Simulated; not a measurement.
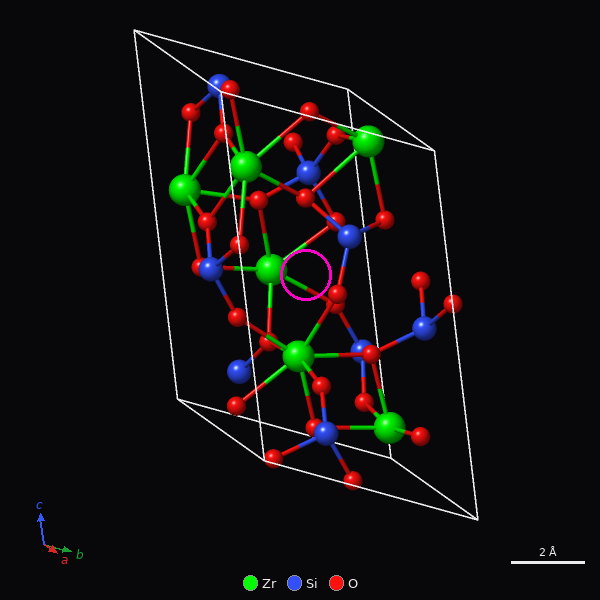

Drawn in the ball-and-stick manner and seen slightly off an axis. The supercell is drawn as a box. The host is ZrSiO4, in a cell of 36 sites, and the cell carries a charge of +2. A ring marks the defect's site.

Question: Spot the defect.

Answer: An oxygen vacancy. Around the empty site lie four O, two Zr and one Si at about 2.3 to 2.6 Å.

Level of theory and settings: DFT PBE, scalar-relativistic, plane waves, PAW, a basis cut at 420 eV, the zone sampled with 2×2×2 points, Gaussian smearing of 0.02 eV, collinear spins.

Question: Does the calculation give a net moment?

Answer: No net moment in this solution.

The atoms were relaxed in the host's cell with the program, DFT PBE, scalar-relativistic, plane waves, PAW.

The PBE relaxation behind this (35 atoms in its input) took 3.3 min of wall time on 8 threads of Arm Neoverse V1, with a peak memory of 2.6 GiB. The machine was shared with other jobs. The program was a development build.
